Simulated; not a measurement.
**Single-point calculation, with input and output: TaN**

The run: single-point calculation of TaN (2 atoms in the cell). Method and program: DFT, PBE, all-electron LAPW, scalar-relativistic, no spin polarisation.

The structure derives from an entry of the Crystallography Open Database. It belongs to a series of runs on one base structure; here: atom 2 (N) moved by [0.11547, 0.11547, 0.11547] A. Figures and captions count atoms from 1; the log counts them from 0 in places.

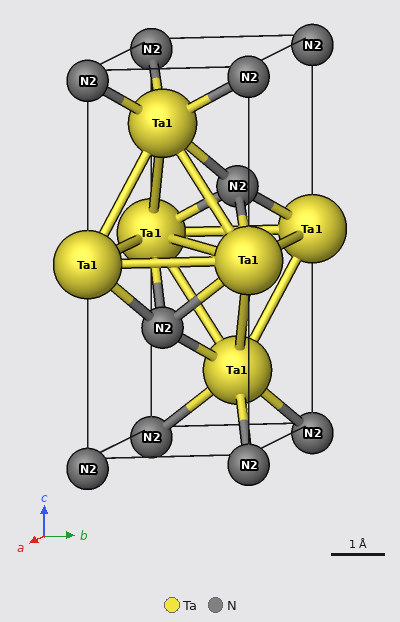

The structure (ball-and-stick view of the cell 3 times as large as that of the calculation, set on its symmetry axes, seen slightly off an axis; atoms are numbered from 1 in the order of the input). An atom can appear more than once, as a periodic image. Near neighbours in the periodic cell (some may lie outside the picture): Ta has 6 N at 2.07 to 2.30 Å and 12 Ta at 3.08 Å; N has 6 Ta at 2.07 to 2.30 Å.

**Summary**

```csv
quantity,value
outcome,converged
space group (tolerance 0.01 Å),R3m (160)
electrons in bands,52
free energy,−426060.6599 eV
Fermi energy,27.570 eV
pressure,21.63 GPa
largest force (length of the vector),1.920 eV/Å
hardware,"1 thread of Arm Neoverse V1, 24 GiB of memory available, shared host"
wall time,56 s
peak memory,0.42 GiB
```

**Remarks**

Spin–orbit coupling is left out, which matters for Ta. The cell is under a pressure of 22 GPa at this level, so it is not at its volume of zero pressure.

**The input**
```yaml
crystal:
  lattice:
    - [0.0, 2.179, 2.179]
    - [2.179, 0.0, 2.179]
    - [2.179, 2.179, 0.0]
  atoms:
    - { symbol: Ta, position: [0.5, 0.5, 0.5] }
    - { symbol: "N", position: [0.0264960991, 0.0264960991, 0.0264960991] }
kpoints:
  mp_grid: { grid: [9, 9, 9] }
scf:
  occupations: { method: fermi_dirac, width: 0.02 }
hamiltonian:
  xc: pbe
  pseudopotentials: { kind: all_electron, lapw: { basis_error: 0.0005 } }
output:
  forces: true
  stress: true
  eigenvalues: true
```

Launched with:
```bash
dft run input.yaml --threads 1 --pin off --max-ram 2048MiB --backend cpu --events-out ev --progress --plain --runs-dir out
```

**The program's output**
```
LAPW: plane waves up to 10.807 Å⁻¹, error target 5.0e-4 eV per atom; small_component_spin mean_spin; N in spheres of 0.869 Å, 7 of its electrons in bands, Dirac shells []; Ta in spheres of 1.201 Å, 45 of its electrons in bands, Dirac shells [] (how accurate: hamiltonian.pseudopotentials.lapw.basis_error, Limitations)
Engine: dft, aarch64-unknown-linux-gnu
Pseudopotentials: kind: all_electron
Pseudopotential: Ta, LAPW, valence charge 45, lapw/all_electron/scalar/gaussian/Ta, Koelling and Harmon's equation, gaussian nucleus
Pseudopotential: N, LAPW, valence charge 7, lapw/all_electron/scalar/gaussian/N, Koelling and Harmon's equation, gaussian nucleus
Functional definition: PBE
  parameter kappa = 0.804
  parameter beta = 0.06672455060314922
  exchange = pbe_x(kappa = kappa, mu = beta*pi^2/3)
  correlation = pbe_c(beta = beta)
Crystal: 2 atoms, lattice volume = 20.692 Å³
Basis set: ecut = 444.9836489835142 eV, 459 PW (Γ), exchange–correlation at level 2
Bands: 32, of which v1, the nominal top of the filled ones, is band 26 counted from 1 (25 counted from 0)
Symmetry: 6 space group operations
Space group: R3m (ITA 160), of the structure as read, at distance tolerance 2.7e-5 Å
k-points: 85 of 729 (time reversal used)
Non-local potential: Ta, projectors of the file, none
Non-local potential: N, projectors of the file, none
Initial density: superposition of atomic densities (chi_scale 0.1, normalization cell, long waves kept (reshape's long-wave potential 0.00 eV rms))
Initial wavefunctions: plane waves of lowest kinetic energy (no species holds an atomic orbital)
Functional: x = pbe(κ = 0.804, μ = 0.2195149727645171), c = pbe(β = 0.06672455060314922)
iter 1 solved again at ethr=9.12e-3 eV; its pass at ethr=1.00e-1 eV (dr2=4.74e0 eV) is discarded
SCF iter   1: F=—  HF=-426062.500710 eV  |F-HF|=—  |Δ(HF+E_count)|=         —  Δρ=1.38e-1  dr2=4.74e0  ethr=9.12e-3  ⟨swp⟩=2.0  Hψ=16823  notcnv=0
preconditioner: auto → Kerker (q_TF=auto, 3.181 Å⁻¹)  [metal: Δε(μ)=0.023 eV  Ē_g=24.416 eV  σ=0.020 eV  W_gap=0.27  n_scr=14 (ndim 8)  ℏωp=44.7 eV  f_vac=0.000  D(μ)=1.05/eV (n_scr^D=14)]
iter 2 solved again at ethr=5.32e-4 eV; its pass at ethr=9.12e-3 eV (dr2=2.77e-1 eV) is discarded
SCF iter   2: F=—  HF=-426060.720073 eV  |F-HF|=—  |Δ(HF+E_count)|=    1.78e0  Δρ=3.36e-2  dr2=2.76e-1  ethr=5.32e-4  ⟨swp⟩=2.0  Hψ=13829  notcnv=0
preconditioner: auto → none  [insulator: Δε(μ)=0.060 eV  Ē_g=25.253 eV  σ=0.020 eV  W_gap=0.62  n_scr=14 (ndim 8)  ℏωp=44.7 eV  f_vac=0.000  D(μ)=1.10/eV (n_scr^D=14)  ε∞_Penn≈4.1]
SCF iter   3: F=—  HF=-426060.670708 eV  |F-HF|=—  |Δ(HF+E_count)|=         —  Δρ=1.24e-2  dr2=1.43e-2  ethr=5.32e-4  ⟨swp⟩=2.0  Hψ=8532  notcnv=0
the basis was enlarged: its passes take 676.6 KiB over the memory plan, 1 of 1 planned eigensolver slots
SCF iter   4: F=—  HF=-426060.669811 eV  |F-HF|=—  |Δ(HF+E_count)|=   8.97e-4  Δρ=2.64e-3  dr2=9.00e-4  ethr=2.75e-5  ⟨swp⟩=2.0  Hψ=8589  notcnv=0
SCF iter   5: F=—  HF=-426060.659886 eV  |F-HF|=—  |Δ(HF+E_count)|=   9.93e-3  Δρ=1.24e-3  dr2=2.90e-4  ethr=1.73e-6  ⟨swp⟩=2.3  Hψ=8138  notcnv=0
SCF iter   6: F=—  HF=-426060.659900 eV  |F-HF|=—  |Δ(HF+E_count)|=   1.47e-5  Δρ=2.65e-4  dr2=7.81e-6  ethr=5.58e-7  ⟨swp⟩=2.0  Hψ=8089  notcnv=0
SCF iter   7: F=—  HF=-426060.659905 eV  |F-HF|=—  |Δ(HF+E_count)|=   4.79e-6  Δρ=2.64e-5  dr2=5.53e-8  ethr=1.50e-8  ⟨swp⟩=2.2  Hψ=8108  notcnv=0
SCF iter   8: F=-426060.659905 eV  HF=-426060.659905 eV  |F-HF|=2.50e-9  |Δ(HF+E_count)|=   1.01e-7  Δρ=5.69e-6  dr2=3.32e-9  ethr=1.06e-10  ⟨swp⟩=3.0  Hψ=8396  notcnv=0
SCF 1 converged in 8 iterations: F = -426060.659905 eV  dr2 = 3.32e-9
```

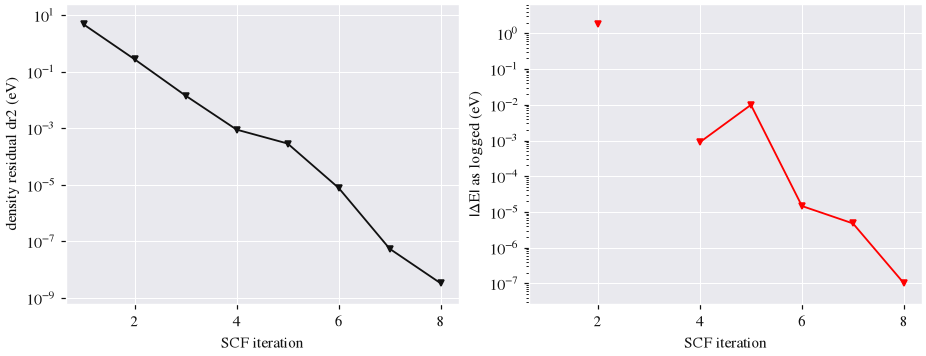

Convergence of the self-consistent field: density residual dr2 and size of the energy change against the SCF iteration. The residual falls at every step.

```
SCF converged after 8 iterations
Free energy (F): -426060.659905 eV
Harris-Foulkes:  -426060.659905 eV  (|F-HF|=2.50e-9)
Internal energy: -426060.658020 eV  (E = F + TS)
E sigma→0 (E₀):  -426060.658963 eV
Entropy (-TS):   -0.001885 eV (-0.942 meV/atom)
Fermi energy:    27.570276 eV
--- Per-component energies (eV) ---
  E_band       = -5677.869325
  E_kinetic    = 475429.856111
  E_xc         = -8814.093769
  E_electrostatic = -892676.420363  (all electrons and nuclei)
  E_smearing   = -0.001885  (= −TS)
  E_closure    = 0.000000  (closes the sum)
  E_atoms      = -426041.112071  (free atoms, spherical and without spin; not in F)
  Σ components = -426060.659905   (vs F -426060.659905, Δ=0.00e0)
  Basis errors (estimates in eV, not in F): energy 1.9e-4 per atom: plane waves 1.7e-4 (9.8e-5 summed), levels above the bands 4.5e-260, relativity 1.4e-8, radial functions 2.2e-5, core shells 1.9e-11; eigenvalues (radial functions only) 4.1e-6; not estimated: angular momenta, meshes, grids; target (lapw.basis_error) 5.0e-4; muffin-tin radii N 0.869 Å, Ta 1.201 Å
--- Forces (eV/Å), atoms counted from 1 ---
  atom   1  Ta     1.10831702     1.10831702     1.10831702
  atom   2  N     -1.10832225    -1.10832225    -1.10832225
  max |Σ_I F_I| component: 5.23e-6 eV/Å
--- Stress (GPa, compression-positive) ---
       21.632777      -2.106923      -2.106923
       -2.106923      21.632777      -2.106923
       -2.106923      -2.106923      21.632777
  P = ⅓ Tr σ = 21.6328 GPa (216.328 kbar)
--- Band table (eV; the first three rows and the last of 85) ---
  k-point 0: bands = ["-508.3362", "-368.8566", "-368.8556", "-368.8556", "-350.7385", "-190.4224", "-190.4224", "-190.4022", "-190.4022", "-190.4020", "-41.6084", "-7.8724", "-7.8681", "-7.8681", "6.6256", "6.6467", "6.6467", "6.6801", "6.7228", "6.7228", "6.7261", "8.7223", "22.9392", "23.1422", "23.1422", "25.8744", "25.8744", "26.8178", "28.5240", "28.5240", "29.3919", "36.8279"]
  k-point 1: bands = ["-508.3362", "-368.8566", "-368.8556", "-368.8556", "-350.7385", "-190.4224", "-190.4224", "-190.4022", "-190.4022", "-190.4020", "-41.6008", "-7.9928", "-7.8809", "-7.8794", "6.6263", "6.6477", "6.6515", "6.6838", "6.7176", "6.7201", "6.7238", "9.0332", "21.7566", "22.5870", "23.1104", "25.8135", "26.0427", "26.6545", "29.5767", "29.7134", "30.3207", "37.7464"]
  k-point 2: bands = ["-508.3362", "-368.8566", "-368.8556", "-368.8556", "-350.7385", "-190.4224", "-190.4224", "-190.4022", "-190.4022", "-190.4020", "-41.5815", "-8.2903", "-7.9085", "-7.9079", "6.6191", "6.6591", "6.6638", "6.6937", "6.7050", "6.7078", "6.7241", "9.8565", "20.0729", "21.5018", "21.9671", "26.2650", "26.8892", "27.3300", "31.6730", "31.7732", "31.9656", "39.7687"]
  k-point 84: bands = ["-508.3362", "-368.8566", "-368.8556", "-368.8556", "-350.7385", "-190.4224", "-190.4224", "-190.4022", "-190.4022", "-190.4020", "-41.5408", "-8.7702", "-8.0414", "-7.9756", "6.5961", "6.6723", "6.6749", "6.6946", "6.6970", "6.7155", "6.7230", "11.5923", "17.6250", "20.0133", "20.0842", "28.8080", "29.6983", "29.9368", "32.9782", "35.2308", "35.6246", "38.7534"]
```

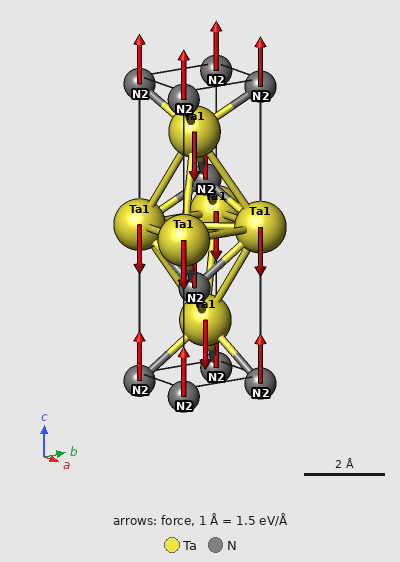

Forces on the atoms as red arrows (ball-and-stick view of the cell 3 times as large as that of the calculation, set on its symmetry axes, seen slightly off an axis; atoms are numbered from 1 in the order of the input). The largest act on N2 (1.92 eV/Å); Ta1 (1.92 eV/Å). The geometry is not a stationary point of this energy.
